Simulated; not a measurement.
# Geometry relaxation, with input and output: MoSe₂

MoSe₂ (6 atoms in the cell), computed with DFT LDA+D3(BJ), scalar-relativistic, plane waves, PAW, PAW set soft_1, no spin polarisation.

The structure derives from an entry of the Crystallography Open Database. Figures and captions count atoms from 1; the log counts them from 0 in places.

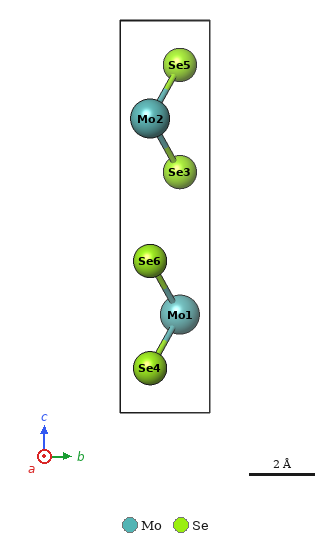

Fig. 1: The starting structure (ball-and-stick view of the cell of the calculation, along the a axis; atoms are numbered from 1 in the order of the input). Near neighbours in the crystal (not all of them lie inside the picture): Mo has 6 Se at 2.49 Å; Se has 3 Mo at 2.49 Å.

The input:
```yaml
crystal:
  lattice:
    - [3.2039249058, 0.0, 0.0]
    - [-1.6019624529, 2.7746803602, 0.0]
    - [0.0, 0.0, 12.1660763678]
  atoms:
    - { symbol: Mo, position: [0.3333333333, 0.6666666667, 0.25] }
    - { symbol: Mo, position: [0.6666666667, 0.3333333333, 0.75] }
    - { symbol: Se, position: [0.3333333333, 0.6666666667, 0.6133208416] }
    - { symbol: Se, position: [0.6666666667, 0.3333333333, 0.1133208416] }
    - { symbol: Se, position: [0.3333333333, 0.6666666667, 0.8866791584] }
    - { symbol: Se, position: [0.6666666667, 0.3333333333, 0.3866791584] }
basis:
  ecutwfc: 420
kpoints:
  mp_grid: { grid: [12, 12, 4] }
hamiltonian:
  xc: lda
  pseudopotentials: { kind: paw, paw: { folder: soft_1 } }
  dispersion: d3bj
scf:
  occupations: { method: gaussian, width: 0.02 }
output:
  forces: true
  stress: true
  eigenvalues: true
  write_density: true
  write_potential: true
  elf: true
  volumetric_format: npy
relax:
  adjacent_minimum: "off"
  f_tol: 0.005
  max_steps: 80
  cell: { stress_tol: 0.05 }
```

Run on 2 threads of Arm Neoverse N1, 98 GiB of memory available, shared host.

Launched with:
```bash
dft run input.yaml --threads 2 --pin off --max-ram 4096MiB --backend cpu --events-out ev --progress --plain --runs-dir out
```

The program's output:
```
Warning: [file] the record states the generating functional pbe (its physics header spells it `PBE`), which answers neither for hamiltonian.xc's functional nor for the lda family's — results may be inconsistent (PPs are generated against a specific XC)
Warning: [file] the record states the generating functional pbe (its physics header spells it `PBE`), which answers neither for hamiltonian.xc's functional nor for the lda family's — results may be inconsistent (PPs are generated against a specific XC)
Warning: the engine holds no damping parameters fitted to this dispersion correction and functional, so the run takes those fitted to pbe (hamiltonian.dispersion, under Limitations)
Engine: dft, aarch64-unknown-linux-gnu
Pseudopotentials: kind: paw
Pseudopotential: Mo, paw, valence charge 14, recommended cutoff 420 eV (normal), [file]
Pseudopotential: Se, paw, valence charge 16, recommended cutoff 420 eV (normal), [file]
Functional definition: SPW92
  exchange = slater_x
  correlation = pw_c
Crystal: 6 atoms, lattice volume = 108.155 Å³
Basis set: ecut = 420 eV, 2129 PW (Γ)
Bands: 56, of which v1, the nominal top of the filled ones, is band 46 counted from 1 (45 counted from 0)
Symmetry: 24 space group operations
Space group: P63/mmc (ITA 194), of the structure as read, at distance tolerance 4.8e-5 Å
k-points: 57 of 576
Non-local potential: Mo, projectors of the file, l = 0: 3, l = 1: 2, l = 2: 2, l = 3: 1
Non-local potential: Se, projectors of the file, l = 0: 2, l = 1: 2, l = 2: 3, l = 3: 1
PAW form: soft (Blöchl's): semilocal exchange-correlation on the pseudo side does not see the compensation charge
PAW frozen core: Mo, regenerated for the run's functional, and the local potential with it (the file was generated under x = pbe(κ = 0.804, μ = 0.2195149727645171), c = pbe(β = 0.06672455060314922))
PAW frozen core: Se, regenerated for the run's functional, and the local potential with it (the file was generated under x = pbe(κ = 0.804, μ = 0.2195149727645171), c = pbe(β = 0.06672455060314922))
PAW one-centre angular grid: Mo, 590 points (default); XC on 64 Gauss nodes
PAW one-centre angular grid: Se, 590 points (default); XC on 64 Gauss nodes
Initial density: superposition of atomic densities (chi_scale 0.1, normalization cell, long waves kept (reshape's long-wave potential 0.06 eV rms))
Initial wavefunctions: pseudopotential atomic-orbital guess
Functional: x = slater, c = lda
SCF iter   1: F=—  HF=-31228.002580 eV  |F-HF|=—  |Δ(HF+E_count)|=         —  Δρ=4.59e-2  dr2=6.56e0  ethr=3.10e-3  ⟨swp⟩=6.4  Hψ=11360  notcnv=0  defer=1
preconditioner: auto → Resta (q_TF=auto, 2.656 Å⁻¹)  ε∞=6.5  [insulator: Δε(μ)=0.388 eV  Ē_g=9.107 eV  σ=0.020 eV  W_gap=1.00  n_scr=40 (ndim 8)  ℏωp=21.4 eV  f_vac=0.001  D(μ)=0.00/eV (n_scr^D=0)  ε∞_Penn≈6.5]
SCF iter   2: F=—  HF=-31226.794930 eV  |F-HF|=—  |Δ(HF+E_count)|=    1.21e0  Δρ=2.61e-2  dr2=2.04e0  ethr=3.10e-3  ⟨swp⟩=2.1  Hψ=4566  notcnv=0  defer=118
SCF iter   3: F=—  HF=-31226.261774 eV  |F-HF|=—  |Δ(HF+E_count)|=   5.33e-1  Δρ=4.00e-3  dr2=1.82e-2  ethr=2.22e-3  ⟨swp⟩=2.9  Hψ=4467  notcnv=0  defer=118
SCF iter   4: F=—  HF=-31226.257737 eV  |F-HF|=—  |Δ(HF+E_count)|=   4.04e-3  Δρ=1.01e-3  dr2=1.80e-3  ethr=1.98e-5  ⟨swp⟩=2.4  Hψ=6164  notcnv=0  defer=118
SCF iter   5: F=—  HF=-31226.257228 eV  |F-HF|=—  |Δ(HF+E_count)|=   5.08e-4  Δρ=4.58e-4  dr2=2.43e-4  ethr=1.96e-6  ⟨swp⟩=2.0  Hψ=6018  notcnv=0  defer=118
SCF iter   6: F=—  HF=-31226.257173 eV  |F-HF|=—  |Δ(HF+E_count)|=   5.58e-5  Δρ=1.42e-4  dr2=2.98e-5  ethr=2.64e-7  ⟨swp⟩=2.0  Hψ=5582  notcnv=0  defer=118
SCF iter   7: F=—  HF=-31226.257169 eV  |F-HF|=—  |Δ(HF+E_count)|=   3.51e-6  Δρ=4.76e-5  dr2=1.80e-6  ethr=3.24e-8  ⟨swp⟩=2.0  Hψ=5589  notcnv=0  defer=118
SCF iter   8: F=-31226.257170 eV  HF=-31226.257170 eV  |F-HF|=4.38e-8  |Δ(HF+E_count)|=   8.47e-7  Δρ=1.08e-5  dr2=8.75e-8  ethr=1.09e-10  ⟨swp⟩=13.9  Hψ=22924  notcnv=0
SCF 1 converged in 8 iterations: F = -31226.257170 eV  dr2 = 8.75e-8
  greatest PAW one-centre occupation: 1.000 electrons in one spin orbital (limit 2), on the Se atom at site 5 (counted from 0), in its partial waves of l = 2
relax step   1: F+E_penalty+E_count = -31226.25717007 eV  Δ(F+E_penalty+E_count) = +0.000e0 eV  max|allowed force component| = 7.458e-4 eV/Å  Δτ_max = 0.0000 Å  P = -0.018 GPa  Ω = 108.155 Å³  (8 SCF iters, dr2 threshold 1.00e-7 eV, accepted)
Initial density: handed on by an earlier stage of this run
Initial wavefunctions: pseudopotential atomic-orbital guess (no wavefunctions were taken with the density)
iter 1 solved again at ethr=9.62e-8 eV; its pass at ethr=3.10e-3 eV (dr2=8.85e-5 eV) is discarded
SCF iter   1: F=—  HF=-31226.257169 eV  |F-HF|=—  |Δ(HF+E_count)|=         —  Δρ=1.07e-5  dr2=8.41e-8  ethr=9.62e-8  ⟨swp⟩=3.6  Hψ=20616  notcnv=0
preconditioner: auto → Resta (q_TF=auto, 2.656 Å⁻¹)  ε∞=6.7  [insulator: Δε(μ)=0.483 eV  Ē_g=8.997 eV  σ=0.020 eV  W_gap=1.00  n_scr=40 (ndim 8)  ℏωp=21.4 eV  f_vac=0.012  D(μ)=0.00/eV (n_scr^D=0)  ε∞_Penn≈6.7]
SCF iter   2: F=—  HF=-31226.257170 eV  |F-HF|=—  |Δ(HF+E_count)|=   6.62e-7  Δρ=7.31e-6  dr2=4.10e-8  ethr=9.14e-11  ⟨swp⟩=2.5  Hψ=5446  notcnv=0
SCF iter   3: F=—  HF=-31226.257170 eV  |F-HF|=—  |Δ(HF+E_count)|=   1.82e-8  Δρ=2.94e-6  dr2=1.84e-8  ethr=4.46e-11  ⟨swp⟩=2.0  Hψ=4211  notcnv=0
SCF iter   4: F=—  HF=-31226.257170 eV  |F-HF|=—  |Δ(HF+E_count)|=   2.36e-9  Δρ=8.83e-7  dr2=1.10e-9  ethr=2.00e-11  ⟨swp⟩=2.0  Hψ=3414  notcnv=0
SCF iter   5: F=—  HF=-31226.257170 eV  |F-HF|=—  |Δ(HF+E_count)|=  5.31e-10  Δρ=4.42e-7  dr2=2.30e-10  ethr=1.19e-12  ⟨swp⟩=2.0  Hψ=3986  notcnv=0
SCF iter   6: F=-31226.257170 eV  HF=-31226.257170 eV  |F-HF|=3.64e-12  |Δ(HF+E_count)|=  5.82e-11  Δρ=1.05e-7  dr2=2.06e-11  ethr=1.00e-12  ⟨swp⟩=6.0  Hψ=14099  notcnv=0
SCF 2 converged in 6 iterations: F = -31226.257170 eV  dr2 = 2.06e-11
  greatest PAW one-centre occupation: 1.000 electrons in one spin orbital (limit 2), on the Se atom at site 4 (counted from 0), in its partial waves of l = 2
relax step   2: F+E_penalty+E_count = -31226.25717008 eV  Δ(F+E_penalty+E_count) = -8.582e-9 eV  max|allowed force component| = 6.700e-4 eV/Å  Δτ_max = 0.0000 Å  P = -0.018 GPa  Ω = 108.155 Å³  stress off target by 2.82e-2 GPa  SCF on the basis re-selected at this cell (its energy is not comparable with the rows above)  (6 SCF iters)
```

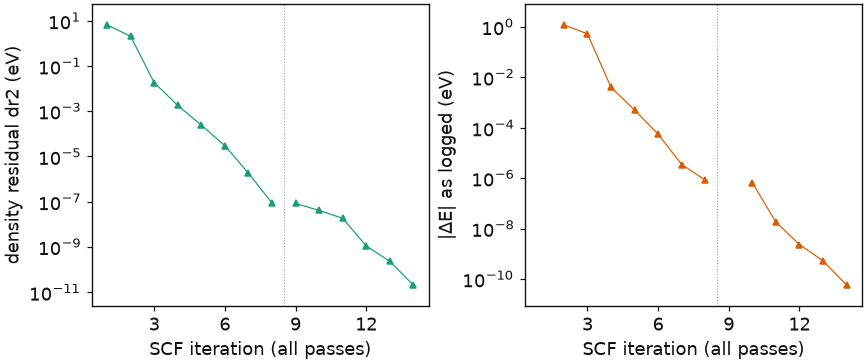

Fig. 2: Convergence of the self-consistent field: density residual dr2 and size of the energy change against the SCF iteration. The dotted lines part the SCF passes of the relaxation: geometry steps, rejected trials and re-solves on a re-selected basis. The passes take 8 and 6 iterations.

```
basis re-selected at this cell: Δ(F+E_penalty+E_count) = -8.582e-9 eV, ΔP = +0.000 GPa vs the last step (what re-selecting the basis moved, of the pressure what is left beyond the Pulay correction that the steps carried, after the strain that the cell walked since its last selection, with what the two solves' SCF thresholds leave and, on support functions, any second-order correction that the steps lacked; it is no measure of the basis error at this ecutwfc). This SCF's stress stands 2.82e-2 GPa from its target on what of the cell is left free (relax.cell.stress_tol is 5.00e-2 GPa) and its largest allowed force component is 6.70e-4 eV/Å (relax.f_tol is 5.00e-3 eV/Å): within both
SCF converged after 6 iterations
Free energy (F): -31226.257170 eV
Harris-Foulkes:  -31226.257170 eV  (|F-HF|=3.64e-12)
Internal energy: -31226.257170 eV  (E = F + TS)
E sigma→0 (E₀):  -31226.257170 eV
Fermi energy:    14.262099 eV
--- Per-component energies (eV) ---
  E_band       = -1511.978543
  E_kinetic    = 1302.128094
  E_local      = -11487.288718  (includes V_loc(G=0)·N_el)
  E_nonlocal   = -1093.402362
  E_hartree    = 5839.679728
  E_xc         = -695.730650
  E_vxc        = -809.082420  (∫ρ·V_xc dr)
  E_paw        = -14383.334481  (= ΣΔE_a)
  E_vpaw       = -1103.690948  (= ΣTr[D̂ρ^β])
  E_aug_tail   = -0.001382  (compensation charges beyond the density's cutoff)
  E_ewald      = -10714.967062
  E_disp       = -3.155407  (pairwise vdW)
  E_core_change = 9.815071  (= ΣΔE_core)
  E_smearing   = -0.000000  (= −TS)
  E_closure    = 0.000000  (closes the sum)
  Σ components = -31226.257170   (vs F -31226.257170, Δ=0.00e0)
--- Forces (eV/Å), atoms counted from 1 ---
  atom   1  Mo     0.00000000     0.00000000     0.00000000
  atom   2  Mo     0.00000000    -0.00000000     0.00000000
  atom   3  Se    -0.00000000     0.00000000    -0.00066998
  atom   4  Se    -0.00000000    -0.00000000    -0.00066998
  atom   5  Se    -0.00000000     0.00000000     0.00066998
  atom   6  Se    -0.00000000    -0.00000000     0.00066998
  max |Σ_I F_I| component: 4.63e-18 eV/Å
--- Stress (GPa, compression-positive) ---
       -0.013435      -0.000000       0.000000
        0.000000      -0.013435       0.000000
        0.000000       0.000000      -0.028206
  P = ⅓ Tr σ = -0.0184 GPa (-0.184 kbar)
--- Band table (eV; the first three rows and the last of 57) ---
  k-point 0: bands = ["-47.1343", "-47.1343", "-34.1425", "-34.1425", "-34.1423", "-34.1423", "-34.1420", "-34.1420", "-34.1418", "-34.1418", "-34.1118", "-34.1118", "-34.1107", "-34.1107", "-34.1105", "-34.1105", "-34.1094", "-34.1094", "-34.0997", "-34.0991", "-34.0975", "-34.0968", "-21.4185", "-21.4183", "-21.1323", "-21.1323", "-21.1323", "-21.1323", "-1.6148", "-0.9920", "-0.7004", "0.2097", "6.6978", "8.4970", "9.8095", "11.2614", "11.2614", "11.2943", "11.2943", "12.3057", "12.3057", "12.4093", "12.4093", "12.4184", "13.5784", "14.0216", "16.4688", "16.4688", "16.5716", "16.5716", "16.6120", "16.6120", "17.0010", "17.0010", "19.6048", "19.9796"]
  k-point 1: bands = ["-47.1343", "-47.1343", "-34.1425", "-34.1425", "-34.1423", "-34.1423", "-34.1420", "-34.1420", "-34.1418", "-34.1418", "-34.1117", "-34.1117", "-34.1111", "-34.1111", "-34.1101", "-34.1101", "-34.1095", "-34.1095", "-34.0996", "-34.0992", "-34.0974", "-34.0969", "-21.4184", "-21.4183", "-21.1323", "-21.1323", "-21.1323", "-21.1323", "-1.5642", "-1.1890", "-0.4647", "0.1133", "6.8746", "8.0319", "10.3499", "11.2659", "11.2659", "11.2891", "11.2891", "12.0380", "12.3210", "12.3210", "12.3942", "12.3942", "13.7228", "13.9950", "16.4695", "16.4695", "16.5132", "16.5132", "16.7117", "16.7117", "16.9577", "16.9577", "19.6779", "19.9393"]
  k-point 2: bands = ["-47.1343", "-47.1343", "-34.1424", "-34.1424", "-34.1424", "-34.1424", "-34.1419", "-34.1419", "-34.1419", "-34.1419", "-34.1115", "-34.1115", "-34.1115", "-34.1115", "-34.1097", "-34.1097", "-34.1097", "-34.1097", "-34.0994", "-34.0994", "-34.0971", "-34.0971", "-21.4184", "-21.4184", "-21.1323", "-21.1323", "-21.1323", "-21.1323", "-1.4166", "-1.4166", "-0.1392", "-0.1392", "7.3606", "7.3606", "11.2385", "11.2385", "11.2771", "11.2771", "11.2771", "11.2771", "12.3577", "12.3577", "12.3577", "12.3577", "13.9018", "13.9018", "16.4787", "16.4787", "16.4787", "16.4787", "16.8466", "16.8466", "16.8466", "16.8466", "19.8248", "19.8248"]
  k-point 56: bands = ["-47.0953", "-47.0953", "-34.1397", "-34.1397", "-34.1386", "-34.1386", "-34.1382", "-34.1382", "-34.1380", "-34.1380", "-34.1138", "-34.1138", "-34.1125", "-34.1125", "-34.1113", "-34.1113", "-34.1108", "-34.1108", "-34.0962", "-34.0962", "-34.0936", "-34.0936", "-21.4023", "-21.4023", "-21.3583", "-21.3583", "-21.3261", "-21.3261", "1.0896", "1.0896", "1.1063", "1.1063", "7.8872", "7.8872", "8.3830", "8.3830", "9.1339", "9.1339", "9.2576", "9.2576", "10.7664", "10.7664", "11.1037", "11.1037", "13.3375", "13.3375", "15.2000", "15.2000", "15.8336", "15.8336", "16.7632", "16.7632", "18.0208", "18.0208", "20.4569", "20.4569"]
--- Relaxed structure (1 steps of the walk, 1 accepted, 1 SCFs on fresh bases) ---
  F+E_penalty+E_count = -31226.25717008 eV   max|allowed force component| = 6.700e-4 eV/Å   (the final SCF, on the basis selected at the relaxed cell)
  cell:  # Å, volume = 108.1548 Å³
    - [3.203924905776638, 0.0, 0.0]
    - [-1.601962452888319, 2.7746803602202323, 0.0]
    - [0.0, 0.0, 12.1660763678]
  atoms:
    - { symbol: Mo, position: [0.3333333333333333, 0.6666666666666666, 0.24999999999999997] }
    - { symbol: Mo, position: [0.6666666666666666, 0.3333333333333333, 0.7499999999999999] }
    - { symbol: Se, position: [0.3333333333333333, 0.6666666666666666, 0.6133208415999999] }
    - { symbol: Se, position: [0.6666666666666666, 0.3333333333333333, 0.11332084159999999] }
    - { symbol: Se, position: [0.3333333333333333, 0.6666666666666666, 0.8866791583999998] }
    - { symbol: Se, position: [0.6666666666666666, 0.3333333333333333, 0.38667915839999994] }
```

Trajectory as extended XYZ (Å, eV, eV/Å), 2 frames, from step=1 to step=2:
```
6
Lattice="3.2039 0.0000 0.0000 -1.6020 2.7747 0.0000 0.0000 0.0000 12.1661" Properties=species:S:1:pos:R:3:forces:R:3 step=1 energy=-31226.25717 pressure_GPa=-0.02
Mo    0.0000    1.8498    3.0415    0.0000   0.0000   0.0000
Mo    1.6020    0.9249    9.1246    0.0000   0.0000   0.0000
Se    0.0000    1.8498    7.4617    0.0000   0.0000  -0.0007
Se    1.6020    0.9249    1.3787    0.0000   0.0000  -0.0007
Se    0.0000    1.8498   10.7874    0.0000   0.0000   0.0007
Se    1.6020    0.9249    4.7044    0.0000   0.0000   0.0007
6
Lattice="3.2039 0.0000 0.0000 -1.6020 2.7747 0.0000 0.0000 0.0000 12.1661" Properties=species:S:1:pos:R:3:forces:R:3 step=2 energy=-31226.25717 pressure_GPa=-0.02
Mo    0.0000    1.8498    3.0415    0.0000   0.0000   0.0000
Mo    1.6020    0.9249    9.1246    0.0000   0.0000   0.0000
Se    0.0000    1.8498    7.4617    0.0000   0.0000  -0.0007
Se    1.6020    0.9249    1.3787    0.0000   0.0000  -0.0007
Se    0.0000    1.8498   10.7874    0.0000   0.0000   0.0007
Se    1.6020    0.9249    4.7044    0.0000   0.0000   0.0007
```

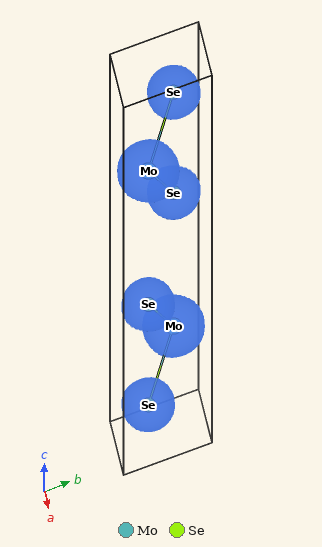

Fig. 3: Isosurface of the valence electron density at 1 e/Å³ (blue), seen at an oblique angle. Sticks mark near contacts. The outline is the cell set on symmetry axes. At this value the density breaks into separate islands; it holds about 70 % of the electrons treated as valence (semicore included). It is pinched off along the Mo–Se (2.49 Å) contacts. On the grid the lowest density along these lines, outside the cores, is 0.56 e/Å³ (Mo–Se, 2.49 Å). The fields are those of the smooth PAW valence density.

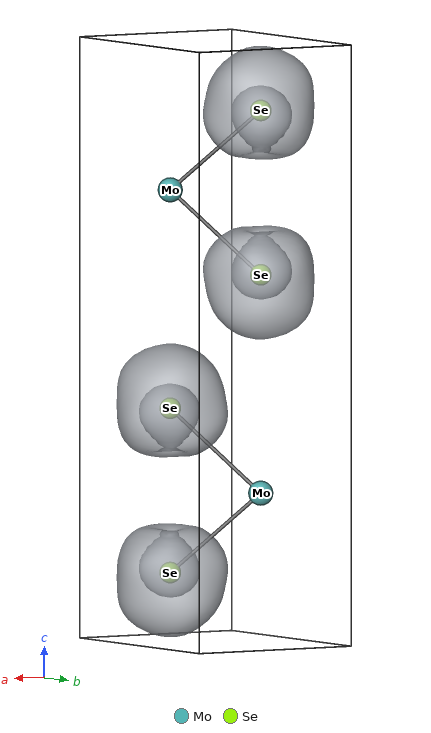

Fig. 4: Isosurface of the electron localisation function at 0.65 (grey), seen at an oblique angle. Only the valence region is drawn (cores and ρ < 0.01 e/Å³ removed). Sticks mark near contacts. The outline is the cell set on symmetry axes. Profiles from the grid: Mo–Se (2.49 Å): the ELF is about 0.50 at the midpoint.

Summary:

| quantity | value |
| --- | --- |
| outcome | converged |
| space group (tolerance 0.01 Å) | P6₃/mmc (194) |
| electrons treated | 92 |
| free energy | −31226.2572 eV |
| Fermi energy | 14.262 eV |
| gap on the k-point mesh | 0.48 eV |
| pressure | −0.02 GPa |
| final volume | 108.15 Å³ |
| largest force (length of the vector) at the end | 0.001 eV/Å |
| final cell | a = 3.204 Å, b = 3.204 Å, c = 12.166 Å, α = 90.00°, β = 90.00°, γ = 120.00° |
| wall time | 47 s (CPU time 92 s) |
| peak memory | 0.56 GiB |

Remarks:

Notes on the run: the PAW datasets were made with another functional; the dispersion correction has no parameters fitted for this combination and takes those fitted for PBE.
